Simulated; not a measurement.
# Two runs on AlNi2

System: AlNi2 (P-3m1, 6 atoms in the cell).
Method of run 1: DFT PBEsol, scalar-relativistic, plane waves, PAW, no spin polarisation.

The structure derives from a Materials Project entry. Text and figures count atoms from 1; the logs count them from 0 in places.

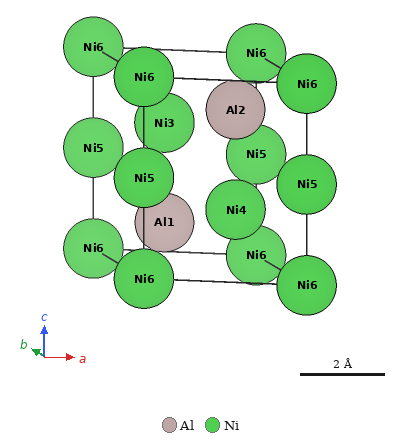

Fig. 1: The structure (spheres-only view of the cell of the calculation, seen slightly off an axis; atoms are numbered from 1 in the order of the input). An atom can appear more than once, as a periodic image.

### Input file, run 1
```yaml
crystal:
  lattice:
    - [3.9740030242, 0.0, 0.0]
    - [-1.9870015121, 3.4415875737, 0.0]
    - [0.0, 0.0, 4.90425882]
  atoms:
    - { symbol: Al, position: [0.3333333333, 0.6666666667, 0.18987406] }
    - { symbol: Al, position: [0.6666666667, 0.3333333333, 0.81012594] }
    - { symbol: Ni, position: [0.3333333333, 0.6666666667, 0.68511004] }
    - { symbol: Ni, position: [0.6666666667, 0.3333333333, 0.31488996] }
    - { symbol: Ni, position: [0.0, 0.0, 0.5] }
    - { symbol: Ni, position: [0.0, 0.0, 0.0] }
basis:
  ecutwfc: 420
kpoints:
  mp_grid: { grid: [1, 1, 1] }
hamiltonian:
  xc: pbesol
scf:
  occupations: { method: gaussian, width: 0.1 }
output:
  forces: true
  stress: true
  eigenvalues: true
```

Launched with:
```bash
dft run input.yaml --threads 1 --pin off --max-ram 2560MiB --backend cpu --events-out ev --progress --plain --runs-dir out
```

Hardware: 1 thread of Intel Xeon @ 2.50GHz (Skylake/Cascade Lake), 189 GiB of memory available, shared host.

### Output, shortened to warnings, some set-up lines, iterations and results (run 1)
```
Basis set: ecut = 420 eV, 1337 PW (Γ), exchange–correlation on 54×54×72 points (8 copies of the dense FFT grid, shifted against one another)
Symmetry: 12 space group operations
k-points: 1
Initial density: superposition of atomic densities (neutral atoms: chi_scale 0, normalization atom), corrected by the library's trained network
[...]
SCF iter   1: F=—  HF=-24268.962114 eV  |F-HF|=—  |Δ(HF+E_count)|=         —  Δρ=1.09e-1  dr2=4.83e0  ethr=1.77e-3  ⟨swp⟩=6.0  Hψ=178  notcnv=0
SCF iter   2: F=—  HF=-24268.183482 eV  |F-HF|=—  |Δ(HF+E_count)|=   7.79e-1  Δρ=4.17e-2  dr2=5.16e-1  ethr=1.77e-3  ⟨swp⟩=3.0  Hψ=86  notcnv=0  defer=3
SCF iter   3: F=—  HF=-24267.958617 eV  |F-HF|=—  |Δ(HF+E_count)|=   2.25e-1  Δρ=2.12e-2  dr2=2.60e-1  ethr=6.61e-4  ⟨swp⟩=2.0  Hψ=73  notcnv=0  defer=3
SCF iter   4: F=—  HF=-24267.894091 eV  |F-HF|=—  |Δ(HF+E_count)|=   6.45e-2  Δρ=4.77e-3  dr2=1.16e-2  ethr=3.33e-4  ⟨swp⟩=2.0  Hψ=71  notcnv=0  defer=3
SCF iter   5: F=—  HF=-24267.894097 eV  |F-HF|=—  |Δ(HF+E_count)|=   5.65e-6  Δρ=3.36e-3  dr2=4.30e-3  ethr=1.49e-5  ⟨swp⟩=2.0  Hψ=75  notcnv=0  defer=1
SCF iter   6: F=—  HF=-24267.893193 eV  |F-HF|=—  |Δ(HF+E_count)|=   9.04e-4  Δρ=8.16e-4  dr2=3.42e-4  ethr=5.51e-6  ⟨swp⟩=2.0  Hψ=65  notcnv=0  defer=1
SCF iter   7: F=—  HF=-24267.893203 eV  |F-HF|=—  |Δ(HF+E_count)|=   9.84e-6  Δρ=4.21e-4  dr2=9.78e-5  ethr=4.39e-7  ⟨swp⟩=2.0  Hψ=68  notcnv=0  defer=1
SCF iter   8: F=—  HF=-24267.893117 eV  |F-HF|=—  |Δ(HF+E_count)|=   8.61e-5  Δρ=2.93e-4  dr2=3.63e-5  ethr=1.25e-7  ⟨swp⟩=2.0  Hψ=68  notcnv=0  defer=1
SCF iter   9: F=—  HF=-24267.893111 eV  |F-HF|=—  |Δ(HF+E_count)|=   5.35e-6  Δρ=3.73e-5  dr2=7.04e-7  ethr=4.66e-8  ⟨swp⟩=2.0  Hψ=61  notcnv=0  defer=1
SCF iter  10: F=-24267.893111 eV  HF=-24267.893111 eV  |F-HF|=5.22e-8  |Δ(HF+E_count)|=   1.23e-7  Δρ=1.12e-5  dr2=6.19e-8  ethr=1.28e-10  ⟨swp⟩=11.0  Hψ=235  notcnv=0
SCF 1 converged in 10 iterations: F = -24267.893111 eV  dr2 = 6.19e-8
SCF converged after 10 iterations
Free energy (F): -24267.893111 eV
Harris-Foulkes:  -24267.893111 eV  (|F-HF|=5.22e-8)
Internal energy: -24267.893111 eV  (E = F + TS)
E sigma→0 (E₀):  -24267.893111 eV
Entropy (-TS):   -0.000000 eV (-0.000 meV/atom)
Fermi energy:    18.378915 eV
--- Per-component energies (eV) ---
  E_band       = -1184.389145
  E_kinetic    = 1211.154677
  E_local      = -16669.878439  (includes V_loc(G=0)·N_el)
  E_nonlocal   = 2598.431806
  E_hartree    = 7169.237574
  E_xc         = -420.585331
  E_vxc        = -500.730029  (∫ρ·V_xc dr)
  E_paw        = -7321.982361  (= ΣΔE_a)
  E_vpaw       = -2161.861769  (= ΣTr[D̂ρ^β])
  E_aug_tail   = 0.002058  (compensation charges beyond the density's cutoff)
  E_ewald      = -10835.100529
  E_core_change = 0.827433  (= ΣΔE_core)
  E_smearing   = -0.000000  (= −TS)
  E_closure    = 0.000000  (closes the sum)
  Σ components = -24267.893111   (vs F -24267.893111, Δ=0.00e0)
--- Forces (eV/Å), atoms counted from 1 ---
  atom   1  Al    -0.00000000    -0.00000000    -0.03440572
  atom   2  Al     0.00000000    -0.00000000     0.03440572
  atom   3  Ni    -0.00000000     0.00000000    -1.35162571
  atom   4  Ni     0.00000000    -0.00000000     1.35162571
  atom   5  Ni     0.00000000     0.00000000     0.00000000
  atom   6  Ni     0.00000000    -0.00000000     0.00000000
  max |Σ_I F_I| component: 7.58e-25 eV/Å
--- Stress (GPa, compression-positive) ---
      -17.632772       0.000000       0.000000
        0.000000     -17.632772       0.000000
        0.000000      -0.000000      44.255485
  P = ⅓ Tr σ = 2.9966 GPa (29.966 kbar)
```

Run 2 used a changed input.

### The two runs side by side

| quantity | run 1 | run 2 |
| --- | --- | --- |
| outcome | converged | converged |
| free energy per atom (eV) | −4044.6489 | −4045.3399 |
| energy per atom, smearing taken to zero (eV) | −4044.6489 | −4045.3387 |
| gap on the mesh (eV) | 0.76 | 0.00 |
| pressure (GPa) | 3.00 | 0.10 |
| largest force (eV/Å) | 1.352 | 0.064 |
| SCF iterations | 10 | 8 |
| irreducible k-points | 1 | 63 |
| plane waves at Γ | 1337 | 1337 |
| wall time (shared host) | 2.1 s | 22 s |

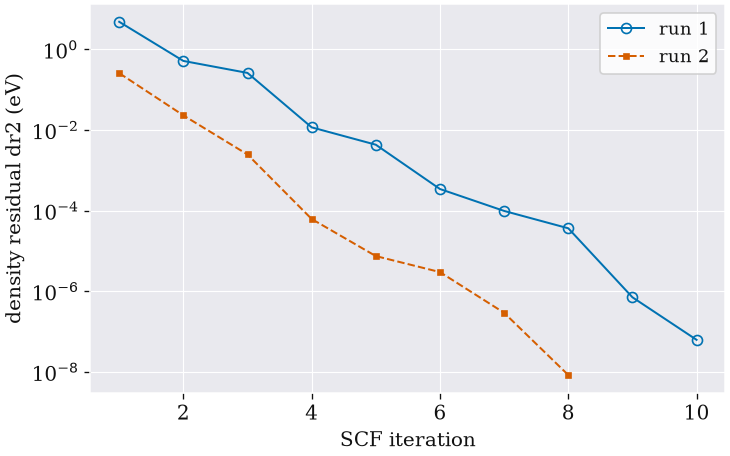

Fig. 2: Convergence of the two runs: density residual dr2 against the SCF iteration. Run 1 takes 10 iterations in all, and run 2 takes 8.

What was changed in the input?

The change (lines with − go, lines with + come):
```diff
-  mp_grid: { grid: [1, 1, 1] }
+  mp_grid: { grid: [6, 6, 6], shift: [0.5, 0.5, 0.5] }
```

The free energy of run 2 is 691.0 meV per atom lower, which measures how much it depends on this numerical setting. The gap of 0.76 eV on the mesh closes. Between meshes this is a matter of sampling: the true gap is no larger than the smaller value. The pressure goes from 3.00 to 0.10 GPa. The largest force goes from 1.352 to 0.064 eV/Å. The SCF takes 8 iterations against 10. The irreducible k-points go from 1 to 63. On the same kind of shared host run 2 took about 11 times as long.

### Output, shortened to warnings, some set-up lines, iterations and results (run 2)
```
Warning: crystal.symmetry: narrowed to the stabiliser of the k-point mesh — unitary ops 12 → 4; excluded 8 operations that carry a point of the 6×6×6 mesh (shift [0.5, 0.5, 0.5]) off the mesh (the run samples exactly the mesh kpoints.mp_grid names, as under crystal.symmetry.detect: false, and its converged state has the mesh's symmetry, not the crystal's; ε∞, the Born charges and the force …
Basis set: ecut = 420 eV, 1337 PW (Γ), exchange–correlation on 54×54×72 points (8 copies of the dense FFT grid, shifted against one another)
Symmetry: 4 space group operations
k-points: 63 of 216
Initial density: superposition of atomic densities (neutral atoms: chi_scale 0, normalization atom), corrected by the library's trained network
[...]
SCF iter   1: F=—  HF=-24272.074072 eV  |F-HF|=—  |Δ(HF+E_count)|=         —  Δρ=2.47e-2  dr2=2.57e-1  ethr=1.77e-3  ⟨swp⟩=6.1  Hψ=11182  notcnv=0  defer=24
SCF iter   2: F=—  HF=-24272.042032 eV  |F-HF|=—  |Δ(HF+E_count)|=   3.20e-2  Δρ=6.44e-3  dr2=2.30e-2  ethr=3.29e-4  ⟨swp⟩=2.4  Hψ=4844  notcnv=0  defer=134
SCF iter   3: F=—  HF=-24272.039493 eV  |F-HF|=—  |Δ(HF+E_count)|=   2.54e-3  Δρ=1.83e-3  dr2=2.46e-3  ethr=2.94e-5  ⟨swp⟩=1.2  Hψ=2844  notcnv=0  defer=134
SCF iter   4: F=—  HF=-24272.039132 eV  |F-HF|=—  |Δ(HF+E_count)|=   3.60e-4  Δρ=3.68e-4  dr2=6.17e-5  ethr=3.15e-6  ⟨swp⟩=2.1  Hψ=4320  notcnv=0  defer=134
SCF iter   5: F=—  HF=-24272.039114 eV  |F-HF|=—  |Δ(HF+E_count)|=   1.87e-5  Δρ=1.36e-4  dr2=7.42e-6  ethr=7.92e-8  ⟨swp⟩=2.1  Hψ=4370  notcnv=0  defer=134
SCF iter   6: F=—  HF=-24272.039112 eV  |F-HF|=—  |Δ(HF+E_count)|=   1.75e-6  Δρ=6.39e-5  dr2=2.97e-6  ethr=9.51e-9  ⟨swp⟩=2.0  Hψ=4156  notcnv=0  defer=134
SCF iter   7: F=—  HF=-24272.039112 eV  |F-HF|=—  |Δ(HF+E_count)|=   1.88e-7  Δρ=2.06e-5  dr2=2.90e-7  ethr=3.80e-9  ⟨swp⟩=1.0  Hψ=2827  notcnv=0  defer=134
SCF iter   8: F=-24272.039112 eV  HF=-24272.039112 eV  |F-HF|=9.01e-9  |Δ(HF+E_count)|=   3.96e-8  Δρ=3.20e-6  dr2=8.30e-9  ethr=1.28e-10  ⟨swp⟩=8.6  Hψ=12791  notcnv=0
SCF 1 converged in 8 iterations: F = -24272.039112 eV  dr2 = 8.30e-9
SCF converged after 8 iterations
Free energy (F): -24272.039112 eV
Harris-Foulkes:  -24272.039112 eV  (|F-HF|=9.01e-9)
Internal energy: -24272.025703 eV  (E = F + TS)
E sigma→0 (E₀):  -24272.032407 eV
Entropy (-TS):   -0.013408 eV (-2.235 meV/atom)
Fermi energy:    15.623895 eV
--- Per-component energies (eV) ---
  E_band       = -1246.416714
  E_kinetic    = 1193.819682
  E_local      = -16576.556850  (includes V_loc(G=0)·N_el)
  E_nonlocal   = 2573.724180
  E_hartree    = 7091.444885
  E_xc         = -421.760460
  E_vxc        = -502.202049  (∫ρ·V_xc dr)
  E_paw        = -7298.426092  (= ΣΔE_a)
  E_vpaw       = -2118.083438  (= ΣTr[D̂ρ^β])
  E_aug_tail   = 0.002047  (compensation charges beyond the density's cutoff)
  E_ewald      = -10835.100529
  E_core_change = 0.827433  (= ΣΔE_core)
  E_smearing   = -0.013408  (= −TS)
  E_closure    = -0.000000  (closes the sum)
  Σ components = -24272.039112   (vs F -24272.039112, Δ=0.00e0)
--- Forces (eV/Å), atoms counted from 1 ---
  atom   1  Al     0.01148891    -0.00663313     0.06287469
  atom   2  Al    -0.01148891     0.00663313    -0.06287469
  atom   3  Ni     0.02702640    -0.01560370     0.02989907
  atom   4  Ni    -0.02702640     0.01560370    -0.02989907
  atom   5  Ni     0.00000000     0.00000000     0.00000000
  atom   6  Ni     0.00000000     0.00000000     0.00000000
  max |Σ_I F_I| component: 3.47e-18 eV/Å
--- Stress (GPa, compression-positive) ---
        0.071965       0.072347       0.267014
        0.072347       0.155504      -0.154161
        0.267014      -0.154161       0.074770
  P = ⅓ Tr σ = 0.1007 GPa (1.007 kbar)
```

For run 1: The mesh needn't hold the band edges, so the true gap of this method can differ. The k-point mesh may be coarse for a cell of this size, so the results may not be converged. For run 2: Warnings: the k-point mesh lowers the symmetry that the run can use. The run has no spin polarisation, so a magnetic state may lie lower.
